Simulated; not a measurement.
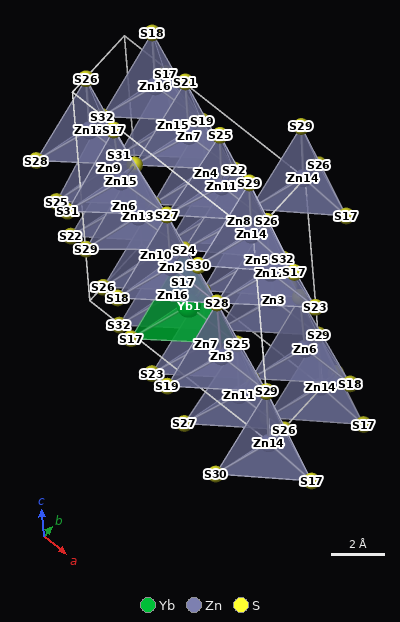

Fig. 1: The input geometry of run A (polyhedral view of the cell of the calculation, seen slightly off an axis; polyhedra are completed across the faces of the cell; atoms are numbered from 1 in the order of the input). An atom can appear more than once, as a periodic image.

**Two runs on YbZn$_{15}$S$_{16}$**

System: YbZn$_{15}$S$_{16}$ (defect cell, 32 atoms in the cell).
Method of run A: DFT PBE+U, scalar-relativistic, plane waves, PAW, Ueff = 6 eV on Yb f, spin-polarised.

The structure derives from a Materials Project entry. Text and figures count atoms from 1; the logs count them from 0 in places.

Input, run A:
```yaml
crystal:
  lattice:
    - [5.4423572611, 5.4423572611, 5.4423572611]
    - [-5.4423572611, 5.4423572611, -5.4423572611]
    - [-5.4423572611, -5.4423572611, 5.4423572611]
  atoms:
    - { symbol: Yb, position: [0.5, 0.25, 0.25], spin: 1.0 }
    - { symbol: Zn, position: [0.5, -0.0040816533, 0.5042857873] }
    - { symbol: Zn, position: [0.7542857873, -0.0040816533, 0.25] }
    - { symbol: Zn, position: [0.5, 0.75, 0.75] }
    - { symbol: Zn, position: [0.7540816533, 0.7583674406, 0.5040816533] }
    - { symbol: Zn, position: [0.0, 0.75, 0.25] }
    - { symbol: Zn, position: [0.5, 0.5042857873, -0.0040816533] }
    - { symbol: Zn, position: [0.7540816533, 0.5040816533, 0.7583674406] }
    - { symbol: Zn, position: [0.0083674406, 0.5040816533, 0.5040816533] }
    - { symbol: Zn, position: [0.2459183467, 0.5042857873, 0.25] }
    - { symbol: Zn, position: [0.7542857873, 0.25, -0.0040816533] }
    - { symbol: Zn, position: [0.0, 0.25, 0.75] }
    - { symbol: Zn, position: [0.2459183467, 0.25, 0.5042857873] }
    - { symbol: Zn, position: [-0.0083674406, -0.0042857873, -0.0042857873] }
    - { symbol: Zn, position: [0.2457142127, -0.0042857873, 0.7416325594] }
    - { symbol: Zn, position: [0.2457142127, 0.7416325594, -0.0042857873] }
    - { symbol: S, position: [0.2314275442, -0.0185724558, -0.0185724558] }
    - { symbol: S, position: [0.2488215813, 0.7531227496, 0.25] }
    - { symbol: S, position: [0.5, 0.7531227496, -0.0011784187] }
    - { symbol: S, position: [0.2543011684, 0.5011784187, 0.5011784187] }
    - { symbol: S, position: [0.5, 0.5185724558, 0.25] }
    - { symbol: S, position: [0.7511784187, 0.5011784187, 0.0043011684] }
    - { symbol: S, position: [0.2488215813, 0.25, 0.7531227496] }
    - { symbol: S, position: [0.5, 0.25, 0.5185724558] }
    - { symbol: S, position: [0.7685724558, 0.25, 0.25] }
    - { symbol: S, position: [0.0031227496, 0.25, -0.0011784187] }
    - { symbol: S, position: [0.5, -0.0011784187, 0.7531227496] }
    - { symbol: S, position: [0.7511784187, 0.0043011684, 0.5011784187] }
    - { symbol: S, position: [0.0031227496, -0.0011784187, 0.25] }
    - { symbol: S, position: [0.7456988316, 0.7468772504, 0.7468772504] }
    - { symbol: S, position: [-0.0031227496, 0.7468772504, 0.4956988316] }
    - { symbol: S, position: [-0.0031227496, 0.4956988316, 0.7468772504] }
  host:
    lattice:
      - [0.0, 2.7211786305, 2.7211786305]
      - [2.7211786305, 0.0, 2.7211786305]
      - [2.7211786305, 2.7211786305, 0.0]
    atoms:
      - { symbol: Zn, position: [0.0, 0.0, 0.0] }
      - { symbol: S, position: [0.25, 0.25, 0.25] }
basis:
  ecutwfc: 420
  xc_grid: 2
kpoints:
  mp_grid: { grid: [1, 1, 1], shift: [0.0, 0.0, 0.0] }
hamiltonian:
  xc: pbe
  hubbard: { sites: [{ species: Yb, l: f, u_eff: 6.0 }] }
scf:
  occupations: { method: gaussian, width: 0.02 }
output:
  forces: true
  stress: false
  eigenvalues: true
  populations: true
  hubbard: { sites: [{ species: Yb, l: f }] }
magnetization:
  spin_polarized: true
```

Launched with:
```bash
dft run input.yaml --threads 8 --pin off --max-ram 16384MiB --backend cpu --events-out ev --progress --plain --runs-dir out
```

Hardware: 8 threads of Arm Neoverse V2, 24 GiB of memory available, shared host.

Output, shortened to warnings, some set-up lines, iterations and results (run A):
```
WARN: the starting moments were not kept: the SCF closed with an absolute magnetisation of 1.5e-5 μB, where they sum to 1 μB in size (1 site). That is at most 0.1 of that sum. Measured as dr2_m measures the in/out step, that magnetisation stands 1.3e-11 eV from none, at or under the dr2_threshold of 1.0e-7 eV: it is no larger than a step whose dr2_m would equal this threshold. The system may hold …
Basis set: ecut = 420 eV, 12623 PW (Γ), exchange–correlation on 128×128×128 points (8 copies of the dense FFT grid, shifted against one another)
Symmetry: 24 space group operations
k-points: 1
Initial density: superposition of atomic densities (chi_scale 0.1, normalization cell, long waves kept (reshape's long-wave potential 0.17 eV rms))
[...]
SCF iter   1: F=—  HF=-78041.117186 eV  |F-HF|=—  |Δ(HF+E_count)|=         —  Δρ=2.68e-2 (↑2.28e-2 ↓2.68e-2)  dr2=8.34e0  dr2_m=1.03e0  M=0.000 μB ∫|m|=0.075 μB  β_m=0.30  …
SCF iter   2: F=—  HF=-78039.923867 eV  |F-HF|=—  |Δ(HF+E_count)|=    1.19e0  Δρ=1.59e-2 (↑1.56e-2 ↓1.59e-2)  dr2=3.62e0  dr2_m=4.80e-1  M=0.000 μB ∫|m|=0.089 μB  β_m=0.30  …
SCF iter   3: F=—  HF=-78039.223796 eV  |F-HF|=—  |Δ(HF+E_count)|=   7.00e-1  Δρ=1.03e-2 (↑6.26e-3 ↓1.03e-2)  dr2=7.20e-1  dr2_m=2.70e-1  M=0.000 μB ∫|m|=0.043 μB  β_m=0.30  …
SCF iter   4: F=—  HF=-78039.185326 eV  |F-HF|=—  |Δ(HF+E_count)|=   3.85e-2  Δρ=5.61e-3 (↑5.61e-3 ↓5.09e-3)  dr2=1.51e-1  dr2_m=1.29e-1  M=0.000 μB ∫|m|=0.046 μB  β_m=0.30  …
SCF iter   5: F=—  HF=-78039.245439 eV  |F-HF|=—  |Δ(HF+E_count)|=   6.01e-2  Δρ=3.81e-3 (↑3.66e-3 ↓3.81e-3)  dr2=4.63e-2  dr2_m=6.86e-2  M=0.000 μB ∫|m|=0.031 μB  β_m=0.30  …
[... 6 lines ...]
SCF iter  12: F=—  HF=-78039.298796 eV  |F-HF|=—  |Δ(HF+E_count)|=   4.73e-4  Δρ=4.01e-5 (↑4.01e-5 ↓3.97e-5)  dr2=2.44e-5  dr2_m=4.52e-9  M=0.000 μB ∫|m|=0.000 μB  β_m=0.68  …
SCF iter  13: F=—  HF=-78039.298794 eV  |F-HF|=—  |Δ(HF+E_count)|=   1.93e-6  Δρ=1.09e-5 (↑8.89e-6 ↓1.09e-5)  dr2=3.60e-6  dr2_m=1.53e-8  M=0.000 μB ∫|m|=0.000 μB  β_m=0.84  …
SCF iter  14: F=—  HF=-78039.298799 eV  |F-HF|=—  |Δ(HF+E_count)|=   5.03e-6  Δρ=2.35e-6 (↑2.32e-6 ↓2.35e-6)  dr2=2.69e-7  dr2_m=1.35e-10  M=0.000 μB ∫|m|=0.000 μB  β_m=0.81  …
SCF iter  15: F=-78039.298799 eV  HF=-78039.298799 eV  |F-HF|=1.20e-8  |Δ(HF+E_count)|=   3.67e-7  Δρ=8.24e-7 (↑8.24e-7 ↓7.20e-7)  dr2=1.45e-8  dr2_m=4.95e-11  M=0.000 μB …
SCF 1 converged in 15 iterations: F = -78039.298799 eV  dr2 = 1.45e-8
iteration 15: the least curvature of the free energy that was read at this close is 0.888 (0.888 in the run's own bands): not negative
WARN: the starting moments were not kept: the SCF closed with an absolute magnetisation of 1.5e-5 μB, where they sum to 1 μB in size (1 site). That is at most 0.1 of that sum. Measured as dr2_m measures the in/out step, that magnetisation stands 1.3e-11 eV from none, at or under the dr2_threshold …
SCF converged after 15 iterations
Magnetization: 0.0000 μB (150.0000 up, 150.0000 down)
Absolute magnetization: 0.0000 μB (∫|ρ↑−ρ↓|, with the PAW one-centre terms)
Spin contamination: 0.0000 ħ² per cell (⟨S²⟩ above its minimum at these occupations)
[...]
```

For run B the input was changed thus:
```diff
-    - { symbol: S, position: [0.2314275442, -0.0185724558, -0.0185724558] }
+    - { symbol: S, position: [0.2208190847, -0.0291809153, -0.0291809153] }
-    - { symbol: S, position: [0.5, 0.5185724558, 0.25] }
+    - { symbol: S, position: [0.5, 0.5291809153, 0.25] }
-    - { symbol: S, position: [0.5, 0.25, 0.5185724558] }
-    - { symbol: S, position: [0.7685724558, 0.25, 0.25] }
+    - { symbol: S, position: [0.5, 0.25, 0.5291809153] }
+    - { symbol: S, position: [0.7791809153, 0.25, 0.25] }
+total_charge: 1
```

Predict how the results change.

The total energies belong to different systems, so their difference says nothing on which is more stable or more accurate. The gap on the mesh goes from 1.62 to 0.07 eV. The net moment of the cell goes from 0.00 to 1.00 μB. The largest force goes from 0.874 to 0.456 eV/Å. A charged cell is computed with a uniform neutralising background, so its energy and pressure depend on the cell and aren't those of a real crystal. On the same kind of shared host run B took about 9.2 times as long.

Output, shortened to warnings, some set-up lines, iterations and results (run B):
```
Basis set: ecut = 420 eV, 12623 PW (Γ), exchange–correlation on 128×128×128 points (8 copies of the dense FFT grid, shifted against one another)
Symmetry: 24 space group operations
k-points: 1
Initial density: superposition of atomic densities (chi_scale 0.1, normalization cell, long waves kept (reshape's long-wave potential 0.15 eV rms))
[...]
SCF iter   1: F=—  HF=-78048.363240 eV  |F-HF|=—  |Δ(HF+E_count)|=         —  Δρ=3.16e-2 (↑2.62e-2 ↓3.16e-2)  dr2=1.13e1  dr2_m=1.02e0  M=0.544 μB ∫|m|=0.548 μB  β_m=0.30  …
SCF iter   2: F=—  HF=-78046.814573 eV  |F-HF|=—  |Δ(HF+E_count)|=    1.55e0  Δρ=2.93e-2 (↑1.67e-2 ↓2.93e-2)  dr2=1.29e1  dr2_m=4.84e-1  M=1.000 μB ∫|m|=1.023 μB  β_m=1.00  …
SCF iter   3: F=—  HF=-78047.097231 eV  |F-HF|=—  |Δ(HF+E_count)|=   2.83e-1  Δρ=3.15e-2 (↑1.19e-2 ↓3.15e-2)  dr2=5.77e0  dr2_m=1.88e0  M=0.169 μB ∫|m|=0.216 μB  β_m=0.30  …
SCF iter   4: F=—  HF=-78045.862771 eV  |F-HF|=—  |Δ(HF+E_count)|=    1.23e0  Δρ=2.21e-2 (↑5.23e-3 ↓2.21e-2)  dr2=2.78e0  dr2_m=9.33e-1  M=0.260 μB ∫|m|=0.292 μB  β_m=0.30  …
SCF iter   5: F=—  HF=-78045.465183 eV  |F-HF|=—  |Δ(HF+E_count)|=   3.98e-1  Δρ=1.38e-2 (↑4.38e-3 ↓1.38e-2)  dr2=9.58e-1  dr2_m=4.54e-1  M=0.493 μB ∫|m|=0.513 μB  β_m=0.30  …
[... 44 lines ...]
SCF 4 converged in 12 iterations: F = -78045.535558 eV  dr2 = 3.44e-10
SCF iter   1: F=—  HF=-78045.535558 eV  |F-HF|=—  |Δ(HF+E_count)|=         —  Δρ=1.86e-7 (↑5.18e-8 ↓1.86e-7)  dr2=3.43e-10  dr2_m=3.94e-11  M=0.999 μB ∫|m|=1.078 μB  β_m=0.30 …
SCF iter   2: F=-78045.535558 eV  HF=-78045.535558 eV  |F-HF|=8.00e-8  |Δ(HF+E_count)|=   1.03e-9  Δρ=3.24e-6 (↑3.32e-8 ↓3.24e-6)  dr2=8.31e-8  dr2_m=1.54e-8  M=0.999 μB …
SCF iter   3: F=-78045.535558 eV  HF=-78045.535558 eV  |F-HF|=2.05e-9  |Δ(HF+E_count)|=  9.90e-10  Δρ=5.82e-7 (↑3.67e-8 ↓5.82e-7)  dr2=2.54e-9  dr2_m=5.38e-10  M=0.999 μB …
SCF 5 converged in 3 iterations: F = -78045.535558 eV  dr2 = 2.54e-9
SCF converged after 3 iterations
Stability not told: the SCF's own minimisation came to no verdict on its close; the lowest value that the minimisation read is 1.2e-2 (residual 6.0e-4): no lower mode is shown, and none is ruled out
Magnetization: 0.9992 μB (149.9996 up, 149.0004 down)
Absolute magnetization: 1.0799 μB (∫|ρ↑−ρ↓|, with the PAW one-centre terms)
Spin contamination: 0.0006 ħ² per cell (⟨S²⟩ above its minimum at these occupations)
Per-site moments (μB) at R_I (Å): [(0.46080528343645516, 1.0855688038673825), (0.004722265435515686, 0.9600531128638528), (0.004048564459246923, 0.9600531128638533), (0.0048223000896374215, 0.9635398859101628), (0.00404828976235567, 0.9600531128638531), (0.004822874048604903, 0.9635398859101626), …
Free energy (F): -78045.535558 eV
Harris-Foulkes:  -78045.535558 eV  (|F-HF|=2.05e-9)
Internal energy: -78045.534952 eV  (E = F + TS)
E sigma→0 (E₀):  -78045.535255 eV
Entropy (-TS):   -0.000606 eV (-0.019 meV/atom)
Fermi energy:    5.968120 eV
--- Per-component energies (eV) ---
  E_band       = -5.659356
  E_kinetic    = 4038.015912
  E_local      = -37669.375002  (includes V_loc(G=0)·N_el)
  E_nonlocal   = 10198.911826
  E_hartree    = 15875.801883
  E_xc         = -3772.465577
  E_vxc        = -2378.977563  (∫ρ·V_xc dr)
  E_hubbard    = 0.781920  (on-site DFT+U / exact-exchange correction)
  E_vhub       = -39.048799  (the Hubbard potential's part of the band-sum identity)
  E_paw        = -44371.933421  (= ΣΔE_a)
  E_vpaw       = -5906.788795  (= ΣTr[D̂ρ^β])
[...]
```

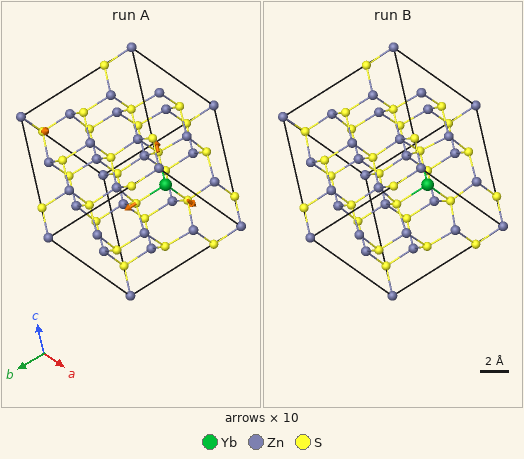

Fig. 2: The two input geometries at one scale (ball-and-stick view of the cell of the calculation, seen at an oblique angle). The orange arrows on the first give the shifts of the atoms relative to the cell, magnified 10 times. The largest moves, 0.100 Å, are those of S atoms. Zn and Yb stay in place. The lattice vectors keep their values. Among the contacts that change: S–Yb 2.532 → 2.632 Å, S–Zn 2.354 → 2.327 Å.

The two runs side by side:

| quantity | run A | run B |
| --- | --- | --- |
| outcome | converged | converged |
| free energy per atom (eV) | −2438.7281 | −2438.9230 |
| gap on the mesh (eV) | 1.62 | 0.07 |
| net moment of the cell (μB) | 0.00 | 1.00 |
| absolute moment of the cell (μB) | 0.00 | 1.08 |
| largest force (eV/Å) | 0.874 | 0.456 |
| SCF iterations | 15 | – |
| irreducible k-points | 1 | 1 |
| plane waves at Γ | 12623 | 12623 |
| wall time (shared host) | 6.5 s | 60 s |

For both runs: The k-point mesh is coarse (a preliminary or cheap run), so energies and forces are approximate. The electronic state found may not be the lowest one. The mesh needn't hold the band edges, so the true gap of this method can differ. DFT+U on an f shell has many self-consistent states, and spin–orbit coupling is left out here. For run A: Warnings: starting moments were lost or changed. For run B: Warnings: no lower state was ruled out. The cell is charged and computed with a neutralising background, so its energy and pressure depend on the cell and aren't those of a real crystal.
